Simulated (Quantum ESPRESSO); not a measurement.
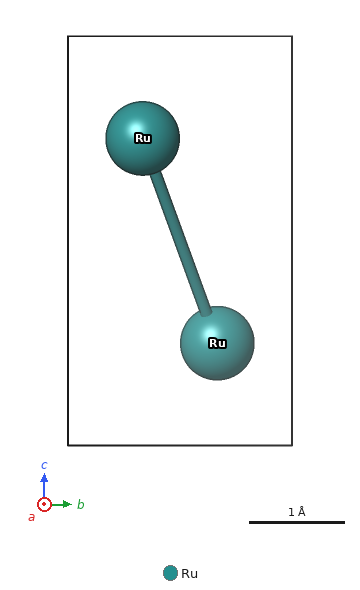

**Figure 1.** The input geometry (ball-and-stick view of the cell of the calculation, along the a axis). Near neighbours in the crystal (not all of them lie inside the picture): Ru has 12 Ru at 2.67 to 2.72 Å.

Ru: single-point calculation

System: Ru (P6₃/mmc, 2 atoms in the cell).
Method: Kohn-Sham DFT of a periodic cell, r2SCAN, SG15 PBE 1.2, no spin polarisation (Quantum ESPRESSO 7.5).

The structure derives from an entry of the Crystallography Open Database. The volume is scaled by 1.02.

What the program printed
```
This program is part of the open-source Quantum ESPRESSO suite
     for quantum simulation of materials; please cite
         "P. Giannozzi et al., J. Phys.:Condens. Matter 21 395502 (2009);
         "P. Giannozzi et al., J. Phys.:Condens. Matter 29 465901 (2017);
         "P. Giannozzi et al., J. Chem. Phys. 152 154105 (2020);
          URL
     in publications or presentations arising from this work. More details at

     IMPORTANT: XC functional enforced from input :
     Exchange-correlation= R2SCAN
                           (   0   0   0   0   0 497 498)
     Any further DFT definition will be discarded
     Please, verify this is what you really want

     K-points division:     npool     =       2
     Subspace diagonalization in iterative solution of the eigenvalue problem:
     a serial algorithm will be used

     G-vector sticks info
     --------------------
     sticks:   dense  smooth     PW     G-vecs:    dense   smooth      PW
     Sum         511     511    163                14833    14833    2827

     Using Slab Decomposition

     bravais-lattice index     =            0
     lattice parameter (alat)  =       5.1471  a.u.
     unit-cell volume          =     186.8768 (a.u.)^3
     number of atoms/cell      =            2
     number of atomic types    =            1
     number of electrons       =        32.00
     number of Kohn-Sham states=           24
     kinetic-energy cutoff     =      70.0000  Ry
     charge density cutoff     =     280.0000  Ry
     scf convergence threshold =      1.0E-08
     mixing beta               =       0.5000
     number of iterations used =            8  plain     mixing
     Exchange-correlation= R2SCAN
                           (   0   0   0   0   0 497 498)

     celldm(1)=   5.147084  celldm(2)=   0.000000  celldm(3)=   0.000000
     celldm(4)=   0.000000  celldm(5)=   0.000000  celldm(6)=   0.000000

     crystal axes: (cart. coord. in units of alat)
               a(1) = (   1.000000   0.000000   0.000000 )
               a(2) = (  -0.500000   0.866025   0.000000 )
               a(3) = (   0.000000   0.000000   1.582489 )

     reciprocal axes: (cart. coord. in units 2 pi/alat)
               b(1) = (  1.000000  0.577350 -0.000000 )
               b(2) = (  0.000000  1.154701  0.000000 )
               b(3) = (  0.000000 -0.000000  0.631916 )

     PseudoPot. # 1 for Ru read from file:
     Ru_ONCV_PBE-1.2.upf
     Pseudo is Norm-conserving, Zval = 16.0
     Generated using ONCVPSP code by D. R. Hamann
     Using radial grid of  602 points,  6 beta functions with:
                l(1) =   0
                l(2) =   0
                l(3) =   1
                l(4) =   1
                l(5) =   2
                l(6) =   2

     atomic species   valence    mass     pseudopotential
     Ru               16.00   101.07000     Ru( 1.00)

     No symmetry found

   Cartesian axes

     site n.     atom                  positions (alat units)
         1        Ru     tau(   1) = (   0.5000000   0.2886751   1.1868671  )
         2        Ru     tau(   2) = (  -0.0000000   0.5773503   0.3956224  )

     number of k points=   132  Fermi-Dirac smearing, width (Ry)=  0.0037

     Number of k-points >= 100: set verbosity='high' to print them.

     Dense  grid:    14833 G-vectors     FFT dimensions: (  36,  36,  48)

     WARNING: libxc functional with ID  497 depends
      on external parameters: check the user_guide of
      QE if you need to modify them or to check their
      default values.

     WARNING: libxc functional with ID  498 depends
      on external parameters: check the user_guide of
      QE if you need to modify them or to check their
      default values.

     Initial potential from superposition of free atoms

     starting charge      31.8777, renormalised to      32.0000
     Starting wfcs are random

     Self-consistent Calculation

     iteration #  1     ecut=    70.00 Ry     beta= 0.50
     Davidson diagonalization with overlap
     ethr =  1.00E-02,  avg # of iterations =  8.8

     total energy              =    -377.18949190 Ry
     estimated scf accuracy    <      17.56487696 Ry

     iteration #  2     ecut=    70.00 Ry     beta= 0.50
     Davidson diagonalization with overlap
     ethr =  1.00E-02,  avg # of iterations =  1.0

     total energy              =    -377.27083663 Ry
     estimated scf accuracy    <       3.86589675 Ry

     iteration #  3     ecut=    70.00 Ry     beta= 0.50
     Davidson diagonalization with overlap
     ethr =  1.00E-02,  avg # of iterations =  1.0

     total energy              =    -377.27376656 Ry
     estimated scf accuracy    <       0.03645613 Ry

     iteration #  4     ecut=    70.00 Ry     beta= 0.50
     Davidson diagonalization with overlap
     ethr =  1.14E-04,  avg # of iterations =  1.3

     total energy              =    -377.27391946 Ry
     estimated scf accuracy    <       0.00051282 Ry

     iteration #  5     ecut=    70.00 Ry     beta= 0.50
     Davidson diagonalization with overlap
     ethr =  1.60E-06,  avg # of iterations =  4.5

     total energy              =    -377.27390518 Ry
     estimated scf accuracy    <       0.00082602 Ry

     iteration #  6     ecut=    70.00 Ry     beta= 0.50
     Davidson diagonalization with overlap
     ethr =  1.60E-06,  avg # of iterations =  1.0

     total energy              =    -377.27393946 Ry
     estimated scf accuracy    <       0.00001832 Ry

     iteration #  7     ecut=    70.00 Ry     beta= 0.50
     Davidson diagonalization with overlap
     ethr =  5.73E-08,  avg # of iterations =  1.0

     total energy              =    -377.27394025 Ry
     estimated scf accuracy    <       0.00000043 Ry

     iteration #  8     ecut=    70.00 Ry     beta= 0.50
     Davidson diagonalization with overlap
     ethr =  1.34E-09,  avg # of iterations =  2.0

     total energy              =    -377.27394030 Ry
     estimated scf accuracy    <       0.00000040 Ry

     iteration #  9     ecut=    70.00 Ry     beta= 0.50
     Davidson diagonalization with overlap
     ethr =  1.25E-09,  avg # of iterations =  1.0

     End of self-consistent calculation

     Number of k-points >= 100: set verbosity='high' to print the bands.

     the Fermi energy is    23.1947 ev

!    total energy              =    -377.27394031 Ry
     estimated scf accuracy    <          5.6E-09 Ry
     smearing contrib. (-TS)   =      -0.00052813 Ry
     internal energy E=F+TS    =    -377.27341218 Ry

     The total energy is F=E-TS. E is the sum of the following terms:
     one-electron contribution =     -67.23550242 Ry
     hartree contribution      =      55.36812647 Ry
     xc contribution           =     -39.57947800 Ry
     ewald contribution        =    -325.82655822 Ry

     convergence has been achieved in   9 iterations

     Forces acting on atoms (cartesian axes, Ry/au):

     atom    1 type  1   force =    -0.00000008    0.00000009   -0.00002799
     atom    2 type  1   force =     0.00000008   -0.00000009    0.00002799

     Total force =     0.000040     Total SCF correction =     0.000346
     SCF correction compared to forces is large: reduce conv_thr to get better values

     Computing stress (Cartesian axis) and pressure

          total   stress  (Ry/bohr**3)                   (kbar)     P=     -102.62
  -0.00065475   0.00000000  -0.00000000          -96.32        0.00       -0.00
   0.00000000  -0.00065475  -0.00000000            0.00      -96.32       -0.00
  -0.00000000  -0.00000000  -0.00078333           -0.00       -0.00     -115.23

=------------------------------------------------------------------------------=
   JOB DONE.
=------------------------------------------------------------------------------=
```

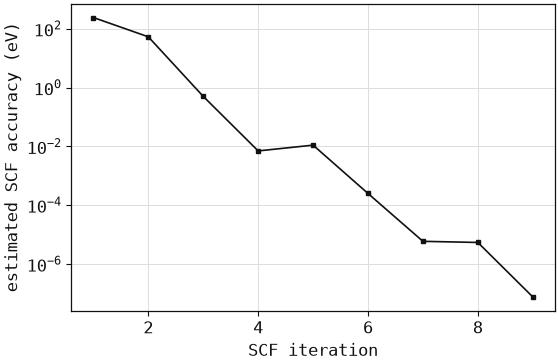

**Figure 2.** Convergence of the self-consistent field: estimated SCF accuracy against the iteration. The field takes 9 iterations in all.

This output came from the following input.

Input
```
&CONTROL
  calculation = 'scf'
  prefix = 'pwscf'
  outdir = './tmp'
  pseudo_dir = './pseudo'
  tprnfor = .true.
  tstress = .true.
  disk_io = 'nowf'
/
&SYSTEM
  ibrav = 0
  nat = 2
  ntyp = 1
  ecutwfc = 70
  nbnd = 24
  input_dft = 'r2scan'
  occupations = 'smearing'
  smearing = 'fd'
  degauss = 0.00367493
  nosym = .true.
  nr1 = 36
  nr2 = 36
  nr3 = 48
/
&ELECTRONS
  conv_thr = 1d-08
  electron_maxstep = 120
  mixing_beta = 0.5
/
ATOMIC_SPECIES
Ru   101.0700 Ru_ONCV_PBE-1.2.upf
CELL_PARAMETERS angstrom
   2.7237197275    0.0000000000    0.0000000000
  -1.3618598638    2.3588104769    0.0000000000
   0.0000000000    0.0000000000    4.3102577801
ATOMIC_POSITIONS crystal
Ru     0.6666666667    0.3333333333    0.7500000000
Ru     0.3333333333    0.6666666667    0.2500000000
K_POINTS automatic
8 8 4 0 0 0
```

Launched with:
```bash
OMP_NUM_THREADS=1 mpirun -n 2 pw.x -nk 2 -in pw.in > pw.out
```

Summary

```csv
quantity,value
outcome,converged
space group (tolerance 0.01 Å),P6₃/mmc (194)
electrons treated,32
free energy,−5133.0735 eV
Fermi energy,23.195 eV
gap on the k-point mesh,none (metallic)
pressure,−10.26 GPa
largest force (length of the vector),0.001 eV/Å
hardware,"2 threads of Arm Neoverse V2, 24 GiB of memory available, shared host"
wall time,2.4 min (CPU time 4.9 min)
peak memory,0.22 GiB
```

Further notes kept with the run: potentials made for another functional. Notes on the run: SCF correction compared to forces is large. Points of doubt noted for this run: coarse mesh; potentials made for another functional. The cell is under a tension of 10.3 GPa at this level, so it is not at its volume of zero pressure.
